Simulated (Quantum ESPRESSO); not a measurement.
# Run report: ZrS$_{2}$, geometry relaxation (part 2 of 2)

ZrS$_{2}$ (P-3m1, 3 atoms in the cell); Kohn-Sham DFT of a periodic cell, BLYP, PseudoDojo 0.5 SR PBE standard, no spin polarisation (Quantum ESPRESSO 7.5); cutoff 1224.51 eV, 8×8×4 k-mesh, fermi-dirac of 0.05 eV. The structure derives from a Materials Project entry.

Geometry of the input (Å; fractional positions):
```
3.6914  0.0000  0.0000
-1.8457  3.1968  0.0000
0.0000  0.0000  6.0411
Zr 0.0000  0.0000  0.0000
S  0.3333  0.6667  0.2379
S  0.6667  0.3333  0.7621
```

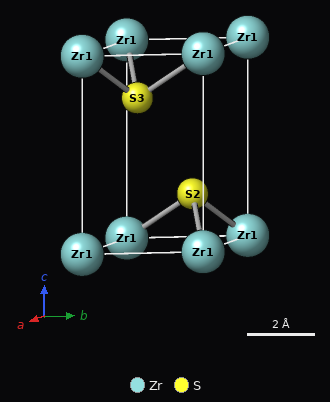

*The geometry at step 3 of the log (ball-and-stick view of the cell of the calculation, seen slightly off an axis; atoms are numbered from 1 in the order of the input).*

## Log, continued
```
     End of self-consistent calculation

          k = 0.0000 0.0000 0.0764 (  6935 PWs)   bands (ev):

   -42.1780 -20.2293 -20.0988 -20.0988  -5.6380  -4.3310   2.8514   4.1316
     4.1316   6.6258   6.7859   6.7859   8.4581   8.4581   9.3709  11.8924
    11.8924  12.9518  13.1130

          k = 0.0000 0.0000 0.2291 (  6964 PWs)   bands (ev):

   -42.1780 -20.2295 -20.0988 -20.0988  -5.5075  -4.5291   3.4598   4.1511
     4.1511   5.5810   6.7163   6.7163   8.4408   8.4408   9.5956  12.0936
    12.0936  13.3270  14.1398

          k = 0.0000 0.1443 0.0764 (  6950 PWs)   bands (ev):

   -42.1755 -20.2216 -20.1348 -20.1065  -5.4886  -4.3644   3.0253   4.0110
     4.2118   5.8517   6.4419   6.7644   8.5592   8.9146   9.5595  11.5194
    11.7416  13.5813  14.0976

          k = 0.0000 0.1443 0.2291 (  6964 PWs)   bands (ev):

   -42.1755 -20.2218 -20.1348 -20.1065  -5.3621  -4.5430   3.5004   3.9516
     4.2263   5.8261   6.0277   6.3929   8.5346   8.9060   9.8613  11.5357
    11.8748  14.0667  14.7447

          k = 0.0000 0.2887 0.0764 (  6947 PWs)   bands (ev):

   -42.1694 -20.2218 -20.2014 -20.1251  -5.1251  -4.4226   3.3120   4.0581
     4.3738   4.4434   5.9758   6.6415   8.3580   9.5606  10.0064  11.5184
    11.8011  14.5409  15.0772

          k = 0.0000 0.2887 0.2291 (  6937 PWs)   bands (ev):

   -42.1694 -20.2218 -20.2016 -20.1251  -5.0271  -4.5397   3.2919   3.9914
     4.3618   4.7598   5.9856   6.4246   8.3127   9.5921  10.2445  11.2190
    11.7627  14.4144  14.9842

          k = 0.0000 0.4330 0.0764 (  6943 PWs)   bands (ev):

   -42.1634 -20.3048 -20.1834 -20.1436  -4.8257  -4.3726   3.0422   3.8432
     4.4284   4.5626   5.8041   5.9823   8.1485   9.9215  10.3201  12.1499
    12.1890  14.1599  14.5724

          k = 0.0000 0.4330 0.2291 (  6946 PWs)   bands (ev):

   -42.1634 -20.3047 -20.1835 -20.1436  -4.8305  -4.3618   2.9271   3.6585
     4.3706   4.8583   5.9007   6.2397   8.0471   9.9471  10.2995  11.9851
    12.0779  13.6361  14.2312

          k = 0.0000-0.5774 0.0764 (  6936 PWs)   bands (ev):

   -42.1609 -20.3390 -20.1756 -20.1512  -4.7494  -4.2929   2.6931   4.2421
     4.4241   4.6520   5.4053   5.7744   8.0876  10.0621  10.3401  12.4465
    12.8095  13.6228  14.7621

          k = 0.0000-0.5774 0.2291 (  6912 PWs)   bands (ev):

   -42.1609 -20.3389 -20.1757 -20.1512  -4.7937  -4.2356   2.6224   3.9429
     4.3464   4.7001   5.9115   6.0038   7.9722  10.0566  10.3373  12.1767
    12.9548  13.2099  14.2103

          k = 0.1250 0.2165 0.0764 (  6964 PWs)   bands (ev):

   -42.1712 -20.2085 -20.1914 -20.1236  -5.2203  -4.4250   3.3565   3.9101
     4.2764   5.0660   5.7593   6.6671   8.8233   9.0589   9.9087  11.5200
    11.6983  14.6765  15.1030

          k = 0.1250 0.2165 0.2291 (  6948 PWs)   bands (ev):

   -42.1712 -20.2087 -20.1914 -20.1236  -5.1025  -4.5712   3.4441   3.9918
     4.2777   5.1927   5.7189   6.3117   8.8853   8.9695  10.1581  11.3592
    11.6405  15.1862  15.2686

          k = 0.1250 0.3608 0.0764 (  6938 PWs)   bands (ev):

   -42.1652 -20.2673 -20.1899 -20.1508  -4.8567  -4.4546   3.4712   3.7793
     4.3009   4.5557   5.3741   6.2809   8.6040   9.6319  10.2835  11.3618
    12.3404  15.1634  15.2100

          k = 0.1250 0.3608 0.2291 (  6933 PWs)   bands (ev):

   -42.1652 -20.2672 -20.1900 -20.1508  -4.8017  -4.5125   3.2924   3.6344
     4.4632   4.8397   5.4240   6.2796   8.5756   9.5615  10.2961  11.4941
    11.9149  14.7518  14.9525

          k = 0.1250 0.5052 0.0764 (  6924 PWs)   bands (ev):

   -42.1609 -20.3196 -20.1766 -20.1704  -4.7042  -4.3405   2.9369   3.8527
     4.5093   4.7739   5.2389   5.6874   8.5098   9.9808  10.2295  11.8418
    12.6559  14.4479  15.0338

          k = 0.1250 0.5052 0.2291 (  6921 PWs)   bands (ev):

   -42.1609 -20.3195 -20.1767 -20.1704  -4.7358  -4.3015   2.8705   3.6906
     4.4317   4.8874   5.3807   5.9868   8.3768   9.9650  10.2097  11.8217
    12.7451  13.8698  14.5391

          k = 0.2500 0.4330 0.0764 (  6923 PWs)   bands (ev):

   -42.1609 -20.2923 -20.1999 -20.1751  -4.5562  -4.4975   3.3523   3.7784
     4.3073   4.7167   4.8710   5.7746   9.0079   9.7244  10.1613  11.4807
    12.6525  14.8964  15.7263

          k = 0.2500 0.4330 0.2291 (  6939 PWs)   bands (ev):

   -42.1609 -20.2923 -20.1999 -20.1752  -4.5842  -4.4679   3.3081   3.5460
     4.4728   4.7719   5.0812   5.7564   9.0375   9.4545  10.1847  11.6739
    12.6230  14.9140  15.3352

          k = 0.2500 0.5774 0.0764 (  6922 PWs)   bands (ev):

   -42.1591 -20.2937 -20.2276 -20.1707  -4.5371  -4.3999   3.2897   3.6966
     4.1620   4.9069   4.9290   5.5000   9.0207   9.9568  10.0452  11.7342
    12.2600  14.8322  15.8888

          k = 0.2500 0.5774 0.2291 (  6936 PWs)   bands (ev):

   -42.1591 -20.2936 -20.2276 -20.1708  -4.5594  -4.3784   3.2773   3.6206
     4.2401   4.8767   5.0535   5.4873   8.9791   9.8350   9.9717  11.9178
    12.6791  14.6939  15.5595

          k = 0.0000 0.1443-0.0764 (  6950 PWs)   bands (ev):

   -42.1755 -20.2216 -20.1348 -20.1065  -5.4857  -4.3693   3.0513   3.9772
     4.2362   5.9161   6.3681   6.7278   8.5552   8.9230   9.5159  11.4634
    11.9214  13.6140  14.0295

          k = 0.0000 0.1443-0.2291 (  6964 PWs)   bands (ev):

   -42.1755 -20.2218 -20.1348 -20.1065  -5.3580  -4.5490   3.5504   3.9078
     4.2514   5.7677   6.1110   6.3197   8.5220   8.9145   9.8159  11.4521
    12.0616  14.2118  14.5644

          k = 0.0000 0.2887-0.0764 (  6947 PWs)   bands (ev):

   -42.1694 -20.2218 -20.2014 -20.1251  -5.0971  -4.4615   3.6107   3.7630
     4.4237   4.5885   5.8714   6.3643   8.4065   9.5615   9.8458  11.7811
    12.0335  14.4381  15.4567

          k = 0.0000 0.2887-0.2291 (  6937 PWs)   bands (ev):

   -42.1694 -20.2218 -20.2015 -20.1251  -4.9821  -4.5954   3.4530   3.9431
     4.4106   4.8000   5.8826   6.1626   8.3498   9.5903  10.0060  11.4993
    11.9957  14.5274  15.5814

          k = 0.0000 0.4330-0.0764 (  6943 PWs)   bands (ev):

   -42.1634 -20.3048 -20.1834 -20.1436  -4.7513  -4.4621   3.1290   4.1347
     4.4437   4.4692   5.5467   5.7269   8.1991   9.9382  10.2141  12.3288
    12.6499  13.9691  15.1969

          k = 0.0000 0.4330-0.2291 (  6946 PWs)   bands (ev):

   -42.1634 -20.3047 -20.1835 -20.1436  -4.7600  -4.4476   3.0112   3.8060
     4.4063   4.8812   5.7784   5.8275   8.1215   9.9637  10.1924  12.1138
    12.5786  13.5154  14.8191

          k =-0.1250 0.3608-0.0764 (  6938 PWs)   bands (ev):

   -42.1652 -20.2673 -20.1899 -20.1508  -4.8128  -4.5071   3.6002   3.8935
     4.1159   4.6845   5.2713   6.0592   8.7265   9.4896  10.2378  11.5672
    12.5198  14.7684  15.9597

          k =-0.1250 0.3608-0.2291 (  6933 PWs)   bands (ev):

   -42.1652 -20.2672 -20.1900 -20.1508  -4.7239  -4.5988   3.3782   3.6821
     4.4568   4.9197   5.3131   6.0421   8.6981   9.4274  10.2567  11.6625
    12.0700  14.7155  15.5608

          k =-0.1250 0.5052-0.0764 (  6924 PWs)   bands (ev):

   -42.1609 -20.3196 -20.1766 -20.1704  -4.6661  -4.3853   2.9632   3.9763
     4.6028   4.7024   5.1831   5.4741   8.5764   9.9111  10.2319  11.9549
    12.8028  14.2891  15.2342

          k =-0.1250 0.5052-0.2291 (  6921 PWs)   bands (ev):

   -42.1609 -20.3195 -20.1767 -20.1704  -4.7057  -4.3384   2.8950   3.7849
     4.4919   4.8330   5.3304   5.8054   8.4501   9.8950  10.2172  11.8824
    13.0530  13.6751  14.8113

     the Fermi energy is     7.3883 ev

!    total energy              =    -145.22646948 Ry
     estimated scf accuracy    <          2.4E-10 Ry
     smearing contrib. (-TS)   =      -0.00000006 Ry
     internal energy E=F+TS    =    -145.22646943 Ry

     The total energy is F=E-TS. E is the sum of the following terms:
     one-electron contribution =     -55.22612504 Ry
     hartree contribution      =      35.47188481 Ry
     xc contribution           =     -32.25512747 Ry
     ewald contribution        =     -93.21710172 Ry

     convergence has been achieved in  10 iterations

     Forces acting on atoms (cartesian axes, Ry/au):

     atom    1 type  1   force =     0.00000000   -0.00000000    0.00000000
     atom    2 type  2   force =     0.00000000    0.00000000    0.01274445
     atom    3 type  2   force =     0.00000000    0.00000000   -0.01274445

     Total force =     0.018023     Total SCF correction =     0.000026

     Computing stress (Cartesian axis) and pressure

          total   stress  (Ry/bohr**3)                   (kbar)     P=       45.29
   0.00032170  -0.00000000  -0.00000000           47.32       -0.00       -0.00
   0.00000000   0.00032170  -0.00000000            0.00       47.32       -0.00
   0.00000000   0.00000000   0.00028027            0.00        0.00       41.23

=------------------------------------------------------------------------------=
   JOB DONE.
=------------------------------------------------------------------------------=
```

## Trajectory as extended XYZ (Å, eV, eV/Å), 6 frames, from step=0 to step=5
```
3
Lattice="3.6914 0.0000 0.0000 -1.8457 3.1968 0.0000 0.0000 0.0000 6.0411" Properties=species:S:1:pos:R:3:forces:R:3 step=0 energy=-1975.90678
Zr    0.0000    0.0000    0.0000    0.0000   0.0000   0.0000
S     0.0000    2.1312    1.4372    0.0000   0.0000   0.3277
S     1.8457    1.0656    4.6038    0.0000   0.0000  -0.3277
3
Lattice="3.6914 0.0000 0.0000 -1.8457 3.1968 0.0000 0.0000 0.0000 6.0411" Properties=species:S:1:pos:R:3:forces:R:3 step=1 energy=-1975.91066
Zr    0.0000    0.0000    0.0000    0.0000   0.0000   0.0000
S     0.0000    2.1312    1.4440    0.0000   0.0000   0.2486
S     1.8457    1.0656    4.5971    0.0000   0.0000  -0.2486
3
Lattice="3.6914 0.0000 0.0000 -1.8457 3.1968 0.0000 0.0000 0.0000 6.0411" Properties=species:S:1:pos:R:3:forces:R:3 step=2 energy=-1975.91371
Zr    0.0000    0.0000    0.0000    0.0000   0.0000   0.0000
S     0.0000    2.1312    1.4514    0.0000   0.0000   0.1620
S     1.8457    1.0656    4.5897    0.0000   0.0000  -0.1620
3
Lattice="3.6914 0.0000 0.0000 -1.8457 3.1968 0.0000 0.0000 0.0000 6.0411" Properties=species:S:1:pos:R:3:forces:R:3 step=3 energy=-1975.91587
Zr    0.0000    0.0000    0.0000    0.0000   0.0000   0.0000
S     0.0000    2.1312    1.4625    0.0000   0.0000   0.0330
S     1.8457    1.0656    4.5786    0.0000   0.0000  -0.0330
3
Lattice="3.6914 0.0000 0.0000 -1.8457 3.1968 0.0000 0.0000 0.0000 6.0411" Properties=species:S:1:pos:R:3:forces:R:3 step=4 energy=-1975.91597
Zr    0.0000    0.0000    0.0000    0.0000   0.0000   0.0000
S     0.0000    2.1312    1.4654    0.0000   0.0000   0.0002
S     1.8457    1.0656    4.5757    0.0000   0.0000  -0.0002
3
Lattice="3.6914 0.0000 0.0000 -1.8457 3.1968 0.0000 0.0000 0.0000 6.0411" Properties=species:S:1:pos:R:3:forces:R:3 step=5 energy=-1975.91597
Zr    0.0000    0.0000    0.0000    0.0000   0.0000   0.0000
S     0.0000    2.1312    1.4654    0.0000   0.0000   0.0002
S     1.8457    1.0656    4.5757    0.0000   0.0000  -0.0002
```

## Results in brief

```csv
quantity,value
outcome,converged
space group (tolerance 0.01 Å),P-3m1 (164)
electrons treated,24
free energy,−1975.9160 eV
Fermi energy,7.378 eV
gap on the k-point mesh,1.10 eV
pressure,3.08 GPa
final volume,71.29 Å³
largest force (length of the vector) at the end,under 0.001 eV/Å
final cell,"a = 3.691 Å, b = 3.691 Å, c = 6.041 Å, α = 90.00°, β = 90.00°, γ = 120.00°"
"ε∞ (xx, yy, zz)","11.47, 11.47, 5.03"
Born charges (mean of the diagonal),"Zr1 (5.40 e); S2, S3 (−2.73 e)"
hardware,"1 thread of Intel Xeon (Granite Rapids), 64 GiB of memory available, shared host"
wall time,11 min
peak memory,0.15 GiB
```

## Remarks

Also noted for this run: potentials made for another functional; SCF correction compared to forces is large. Points of doubt noted for this run: potentials made for another functional.
